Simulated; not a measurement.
## W$_{8}$HS$_{16}$: one change and its effect

System: W$_{8}$HS$_{16}$ (defect cell, 25 atoms in the cell, total charge −1).
Method of run 1: DFT PBE+D3(BJ), scalar-relativistic, plane waves, PAW, no spin polarisation.

The structure derives from a Materials Project entry. Text and figures count atoms from 1; the logs count them from 0 in places.

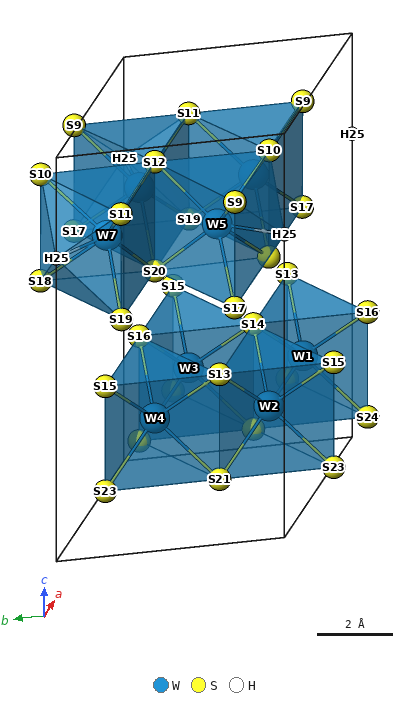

Figure 1. The structure as given in the input (polyhedral view of the cell of the calculation, seen at an oblique angle; polyhedra are completed across the faces of the cell; atoms are numbered from 1 in the order of the input). An atom can appear more than once, as a periodic image.

**The input, run 1**
```yaml
crystal:
  lattice:
    - [6.3082133253, -1.0e-10, 0.0]
    - [-3.1541066627, -5.4630729922, 0.0]
    - [0.0, 0.0, -12.1445021927]
  atoms:
    - { symbol: W, position: [0.834358739, 0.1672593676, 0.2523558948] }
    - { symbol: W, position: [0.3344450349, 0.1672541713, 0.2523552032] }
    - { symbol: W, position: [0.834366989, 0.6671824645, 0.2523546024] }
    - { symbol: W, position: [0.3343908512, 0.6672378615, 0.252353471] }
    - { symbol: W, position: [0.1791452509, 0.3474786743, 0.7528469883] }
    - { symbol: W, position: [0.6672508484, 0.3336421887, 0.7524217975] }
    - { symbol: W, position: [0.17482107, 0.8284063589, 0.7540524014] }
    - { symbol: W, position: [0.6524624108, 0.8284887834, 0.7536787996] }
    - { symbol: S, position: [0.8293670045, 0.1662750709, 0.8833930809] }
    - { symbol: S, position: [0.3358139994, 0.1661910817, 0.8848294349] }
    - { symbol: S, position: [0.8379348489, 0.668443002, 0.8812558866] }
    - { symbol: S, position: [0.3338844532, 0.6669693535, 0.8871948315] }
    - { symbol: S, position: [0.1676740168, 0.3337950218, 0.3821427365] }
    - { symbol: S, position: [0.6677208047, 0.3339001889, 0.3822769125] }
    - { symbol: S, position: [0.1676721669, 0.8339522253, 0.3821470526] }
    - { symbol: S, position: [0.6678257213, 0.8339512231, 0.3821453486] }
    - { symbol: S, position: [0.8323804426, 0.1684936871, 0.6213353679] }
    - { symbol: S, position: [0.3369923728, 0.1685116229, 0.621328092] }
    - { symbol: S, position: [0.8323703876, 0.6638897647, 0.6213309187] }
    - { symbol: S, position: [0.3339119914, 0.6669702369, 0.6176131233] }
    - { symbol: S, position: [0.1676718996, 0.3337948861, 0.1225676674] }
    - { symbol: S, position: [0.6677233213, 0.3339006331, 0.1224372387] }
    - { symbol: S, position: [0.1676685318, 0.83395061, 0.12256278] }
    - { symbol: S, position: [0.6678275098, 0.833953496, 0.1225645362] }
    - { symbol: H, position: [0.0005844833, 0.0001346933, 0.75075793] }
  host:
    lattice:
      - [3.1541066627, 0.0, 0.0]
      - [-1.5770533313, 2.7315364961, 0.0]
      - [0.0, 0.0, 12.1445021927]
    atoms:
      - { symbol: W, position: [0.3333333333, 0.6666666667, 0.75] }
      - { symbol: W, position: [0.6666666667, 0.3333333333, 0.25] }
      - { symbol: S, position: [0.3333333333, 0.6666666667, 0.1203349421] }
      - { symbol: S, position: [0.6666666667, 0.3333333333, 0.6203349421] }
      - { symbol: S, position: [0.3333333333, 0.6666666667, 0.3796650579] }
      - { symbol: S, position: [0.6666666667, 0.3333333333, 0.8796650579] }
total_charge: -1
basis:
  ecutwfc: 420
  xc_grid: 2
kpoints:
  mp_grid: { grid: [3, 3, 2], shift: [0.0, 0.0, 0.5] }
hamiltonian:
  xc: pbe
  dispersion: d3bj
scf:
  occupations: { method: gaussian, width: 0.01 }
output:
  forces: true
  stress: false
  eigenvalues: true
  charged_corrections:
    defect_position: [0.0, 0.0, 0.80769231]
    epsilon: [[14.1706, 0.0, 0.0], [0.0, 14.1706, 0.0], [0.0, 0.0, 6.6541]]
  write_density: true
  write_potential: true
  elf: true
  volumetric_format: npy
relax:
  adjacent_minimum: "off"
  f_tol: 0.025
  max_steps: 45
```

Launched with:
```bash
dft run input.yaml --threads 4 --pin off --max-ram 10240MiB --backend cpu --events-out ev --progress --plain --runs-dir out
```

Hardware: 4 threads of Oxide Virtual Turin-like (Zen 5), 32 GiB of memory available, shared host.

**Output, shortened to warnings, some set-up lines, iterations and results (run 1)**
```
Basis set: ecut = 420 eV, 8237 PW (Γ), exchange–correlation on 90×90×180 points (8 copies of the dense FFT grid, shifted against one another)
Symmetry: 1 space group operations
k-points: 9 of 18 (time reversal used)
Initial density: superposition of atomic densities (neutral atoms scaled as one to the charged cell's electrons: chi_scale 0, normalization atom), corrected by the library's trained network
[...]
SCF iter   1: F=—  HF=-97542.760615 eV  |F-HF|=—  |Δ(HF+E_count)|=         —  Δρ=1.33e-2  dr2=2.67e0  ethr=1.77e-3  ⟨swp⟩=6.4  Hψ=5024  notcnv=0
SCF iter   2: F=—  HF=-97542.498165 eV  |F-HF|=—  |Δ(HF+E_count)|=   2.62e-1  Δρ=6.93e-3  dr2=8.92e-1  ethr=1.27e-3  ⟨swp⟩=1.0  Hψ=1350  notcnv=0  defer=50
SCF iter   3: F=—  HF=-97542.371323 eV  |F-HF|=—  |Δ(HF+E_count)|=   1.27e-1  Δρ=1.37e-3  dr2=2.24e-2  ethr=4.25e-4  ⟨swp⟩=3.0  Hψ=1541  notcnv=0  defer=181
SCF iter   4: F=—  HF=-97542.368952 eV  |F-HF|=—  |Δ(HF+E_count)|=   2.37e-3  Δρ=4.11e-4  dr2=1.04e-3  ethr=1.07e-5  ⟨swp⟩=2.7  Hψ=1555  notcnv=0  defer=181
SCF iter   5: F=—  HF=-97542.369306 eV  |F-HF|=—  |Δ(HF+E_count)|=   3.55e-4  Δρ=2.31e-4  dr2=2.37e-4  ethr=4.94e-7  ⟨swp⟩=2.0  Hψ=1820  notcnv=0  defer=181
[... 95 lines ...]
SCF iter   4: F=-97542.520152 eV  HF=-97542.520152 eV  |F-HF|=2.33e-10  |Δ(HF+E_count)|=   1.72e-9  Δρ=5.07e-7  dr2=1.51e-9  ethr=6.68e-12  ⟨swp⟩=2.0  Hψ=1783  notcnv=0
SCF iter   5: F=-97542.520152 eV  HF=-97542.520152 eV  |F-HF|=8.73e-11  |Δ(HF+E_count)|=  4.95e-10  Δρ=1.56e-7  dr2=2.22e-10  ethr=1.00e-12  ⟨swp⟩=2.3  Hψ=1534  notcnv=0
SCF iter   6: F=-97542.520152 eV  HF=-97542.520152 eV  |F-HF|=0.00e0  |Δ(HF+E_count)|=  1.75e-10  Δρ=4.30e-8  dr2=1.08e-11  ethr=1.00e-12  ⟨swp⟩=8.1  Hψ=6245  notcnv=0
SCF 12 converged in 6 iterations: F = -97542.520152 eV  dr2 = 1.08e-11
relax step  12: F+E_penalty+E_count = -97542.52015185 eV  Δ(F+E_penalty+E_count) = -7.284e-7 eV  max|allowed force component| = 8.268e-4 eV/Å  Δτ_max = 0.0008 Å  (6 SCF …
SCF converged after 6 iterations
Free energy (F): -97542.520152 eV
Harris-Foulkes:  -97542.520152 eV  (|F-HF|=0.00e0)
Internal energy: -97542.518845 eV  (E = F + TS)
E sigma→0 (E₀):  -97542.519498 eV
Entropy (-TS):   -0.001307 eV (-0.052 meV/atom)
Fermi energy:    12.959016 eV
--- Per-component energies (eV) ---
  E_band       = -1393.523924
  E_kinetic    = 5372.846165
  E_local      = -13332.124269  (includes V_loc(G=0)·N_el)
  E_nonlocal   = 464.492906
  E_hartree    = 5268.169268
  E_xc         = -3721.157488
  E_vxc        = -3351.719710  (∫ρ·V_xc dr)
  E_paw        = -78107.411668  (= ΣΔE_a)
  E_vpaw       = -1083.355889  (= ΣTr[D̂ρ^β])
  E_aug_tail   = -0.001652  (compensation charges beyond the density's cutoff)
  E_ewald      = -13476.719617
  E_disp       = -10.612488  (pairwise vdW)
  E_smearing   = -0.001307  (= −TS)
  E_closure    = 0.000000  (closes the sum)
  E_deformation_potential = -18.214735  (in the stress; not in F)
  Σ components = -97542.520152   (vs F -97542.520152, Δ=0.00e0)
--- Forces (eV/Å), atoms counted from 1 ---
  atom   1  W     -0.00021614    -0.00008288    -0.00020600
  atom   2  W      0.00006639    -0.00007550    -0.00023763
  atom   3  W     -0.00011000     0.00006818    -0.00022435
  atom   4  W      0.00009339    -0.00003386    -0.00008381
  atom   5  W     -0.00063055    -0.00020787    -0.00000480
  atom   6  W     -0.00005523     0.00007792     0.00006713
  atom   7  W      0.00039025     0.00082679     0.00026658
  atom   8  W      0.00013668    -0.00041325     0.00013136
  atom   9  S     -0.00028812    -0.00012635     0.00064178
  atom  10  S      0.00016352    -0.00003668     0.00031252
  atom  11  S     -0.00009981     0.00002822     0.00047526
  atom  12  S      0.00013715    -0.00015692     0.00010742
  atom  13  S      0.00002074    -0.00013865     0.00008497
  atom  14  S      0.00002722     0.00002823    -0.00015800
  atom  15  S      0.00006497     0.00004627     0.00015148
  atom  16  S     -0.00009511     0.00012356    -0.00005737
  atom  17  S     -0.00001864     0.00003295    -0.00041054
  atom  18  S      0.00007071    -0.00008021    -0.00000140
  atom  19  S     -0.00017024     0.00005254    -0.00017423
  atom  20  S      0.00019909    -0.00013399     0.00066224
  atom  21  S      0.00002985    -0.00015747    -0.00049964
  atom  22  S      0.00001696     0.00004527    -0.00002457
  atom  23  S      0.00008959     0.00004054    -0.00052734
  atom  24  S     -0.00012900     0.00012641    -0.00035841
  atom  25  H      0.00030583     0.00014721     0.00006573
  max |Σ_I F_I| component: 1.63e-6 eV/Å
--- Charged-cell corrections in eV (Makov–Payne, q = -1.000 e, ε = [14.171, 14.171, 6.654]) ---
[...]
```

For run 2 the input was changed thus:
```diff
-total_charge: -1
+total_charge: 1
```

What does this change do to the results?

The total energies belong to different systems, so their difference says nothing on which is more stable or more accurate. A gap of 0.26 eV opens on the mesh, where run 1 has none. A charged cell is computed with a uniform neutralising background, so its energy and pressure depend on the cell and aren't those of a real crystal. The SCF takes 25 iterations over all geometry steps against 81. On the same kind of shared host run 2 took about 0.29 times as long.

**Output, shortened to warnings, some set-up lines, iterations and results (run 2)**
```
Basis set: ecut = 420 eV, 8237 PW (Γ), exchange–correlation on 90×90×180 points (8 copies of the dense FFT grid, shifted against one another)
Symmetry: 1 space group operations
k-points: 9 of 18 (time reversal used)
Initial density: superposition of atomic densities (neutral atoms scaled as one to the charged cell's electrons: chi_scale 0, normalization atom), corrected by the library's trained network
[...]
SCF iter   1: F=—  HF=-97568.693643 eV  |F-HF|=—  |Δ(HF+E_count)|=         —  Δρ=1.50e-2  dr2=3.53e0  ethr=1.77e-3  ⟨swp⟩=6.9  Hψ=5053  notcnv=0
SCF iter   2: F=—  HF=-97568.278849 eV  |F-HF|=—  |Δ(HF+E_count)|=   4.15e-1  Δρ=7.08e-3  dr2=1.04e0  ethr=1.70e-3  ⟨swp⟩=1.8  Hψ=1360  notcnv=0  defer=155
SCF iter   3: F=—  HF=-97568.105257 eV  |F-HF|=—  |Δ(HF+E_count)|=   1.74e-1  Δρ=1.38e-3  dr2=7.72e-2  ethr=5.00e-4  ⟨swp⟩=3.6  Hψ=1796  notcnv=0  defer=167
SCF iter   4: F=—  HF=-97568.083711 eV  |F-HF|=—  |Δ(HF+E_count)|=   2.15e-2  Δρ=5.50e-4  dr2=2.02e-3  ethr=3.71e-5  ⟨swp⟩=3.0  Hψ=1722  notcnv=0  defer=165
SCF iter   5: F=—  HF=-97568.083336 eV  |F-HF|=—  |Δ(HF+E_count)|=   3.75e-4  Δρ=1.29e-4  dr2=1.65e-4  ethr=9.70e-7  ⟨swp⟩=2.0  Hψ=1557  notcnv=0  defer=167
[... 23 lines ...]
SCF iter   4: F=—  HF=-97568.221991 eV  |F-HF|=—  |Δ(HF+E_count)|=   2.69e-4  Δρ=2.57e-5  dr2=5.79e-6  ethr=2.54e-8  ⟨swp⟩=2.0  Hψ=1688  notcnv=0  defer=167
SCF iter   5: F=—  HF=-97568.221993 eV  |F-HF|=—  |Δ(HF+E_count)|=   2.38e-6  Δρ=8.84e-6  dr2=6.86e-7  ethr=2.79e-9  ⟨swp⟩=2.0  Hψ=1603  notcnv=0  defer=167
SCF iter   6: F=-97568.221994 eV  HF=-97568.221994 eV  |F-HF|=2.63e-8  |Δ(HF+E_count)|=   5.62e-7  Δρ=1.96e-6  dr2=3.18e-8  ethr=4.81e-11  ⟨swp⟩=16.1  Hψ=9643  notcnv=0
SCF 4 converged in 6 iterations: F = -97568.221994 eV  dr2 = 3.18e-8
relax step   4: F+E_penalty+E_count = -97568.22199355 eV  Δ(F+E_penalty+E_count) = -4.689e-3 eV  max|allowed force component| = 8.028e-3 eV/Å  Δτ_max = 0.0219 Å  (6 SCF …
SCF converged after 6 iterations
Free energy (F): -97568.221994 eV
Harris-Foulkes:  -97568.221994 eV  (|F-HF|=2.63e-8)
Internal energy: -97568.221994 eV  (E = F + TS)
E sigma→0 (E₀):  -97568.221994 eV
Fermi energy:    12.316994 eV
--- Per-component energies (eV) ---
  E_band       = -1436.940277
  E_kinetic    = 5330.749308
  E_local      = -13397.035730  (includes V_loc(G=0)·N_el)
  E_nonlocal   = 458.329594
  E_hartree    = 5286.581385
  E_xc         = -3698.448922
  E_vxc        = -3322.189788  (∫ρ·V_xc dr)
  E_paw        = -78104.096846  (= ΣΔE_a)
  E_vpaw       = -1079.952254  (= ΣTr[D̂ρ^β])
  E_aug_tail   = -0.001706  (compensation charges beyond the density's cutoff)
  E_ewald      = -13433.688777
  E_disp       = -10.610301  (pairwise vdW)
  E_smearing   = -0.000000  (= −TS)
  E_closure    = 0.000000  (closes the sum)
  E_deformation_potential = 18.214735  (in the stress; not in F)
  Σ components = -97568.221994   (vs F -97568.221994, Δ=0.00e0)
--- Forces (eV/Å), atoms counted from 1 ---
  atom   1  W     -0.00004790    -0.00028324    -0.00049572
  atom   2  W      0.00078892     0.00035954    -0.00036414
  atom   3  W     -0.00074543     0.00074238    -0.00466187
  atom   4  W     -0.00002364    -0.00027770    -0.00128612
  atom   5  W     -0.00217341     0.00042611     0.00802830
  atom   6  W     -0.00086095    -0.00273332     0.00334919
  atom   7  W     -0.00138014    -0.00511658    -0.00413325
  atom   8  W      0.00048627    -0.00285544    -0.00021441
  atom   9  S      0.00365599     0.00001140     0.00237762
  atom  10  S     -0.00306348    -0.00069047     0.00440661
  atom  11  S      0.00131600     0.00046050     0.00420176
  atom  12  S      0.00447616     0.00650354     0.00504123
  atom  13  S      0.00008644    -0.00014324    -0.00023824
  atom  14  S      0.00003833     0.00055578     0.00017560
  atom  15  S      0.00045067    -0.00047034    -0.00149434
  atom  16  S     -0.00044920    -0.00055858    -0.00032908
  atom  17  S      0.00331165     0.00453968    -0.00038721
  atom  18  S     -0.00231057     0.00425534    -0.00217279
  atom  19  S      0.00157739    -0.00208497     0.00092413
  atom  20  S     -0.00317330    -0.00275131    -0.00098381
  atom  21  S      0.00048618    -0.00119931    -0.00144457
  atom  22  S     -0.00042958    -0.00081871    -0.00432771
  atom  23  S      0.00063967     0.00056678    -0.00284947
  atom  24  S     -0.00011802     0.00121393    -0.00266560
  atom  25  H     -0.00253919     0.00034838    -0.00044604
  max |Σ_I F_I| component: 1.01e-5 eV/Å
--- Charged-cell corrections in eV (Makov–Payne, q = +1.000 e, ε = [14.171, 14.171, 6.654]) ---
  F (periodic)     = -97568.221994  (uncorrected; the corrections below are reported, never added to it)
[...]
```

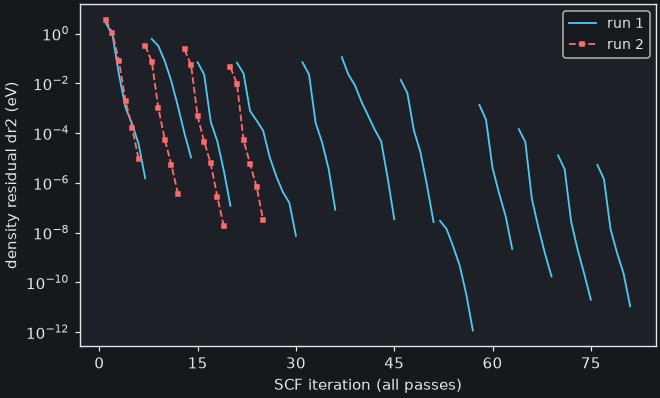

Figure 2. Convergence of the two runs: density residual dr2 against the SCF iteration. A break in a curve parts two SCF passes. Run 1 takes 81 iterations in all, and run 2 takes 25.

**The two runs side by side**

| quantity | run 1 | run 2 |
| --- | --- | --- |
| outcome | converged | converged |
| free energy per atom (eV) | −3901.7008 | −3902.7289 |
| gap on the mesh (eV) | 0.00 | 0.26 |
| largest force (eV/Å) | 0.001 | 0.009 |
| SCF iterations | 81 | 25 |
| irreducible k-points | 9 | 9 |
| wall time (shared host) | 2.5 min | 44 s |

For both runs: The cell is charged and computed with a neutralising background, so its energy and pressure depend on the cell and aren't those of a real crystal. Spin–orbit coupling is left out, which matters for W.
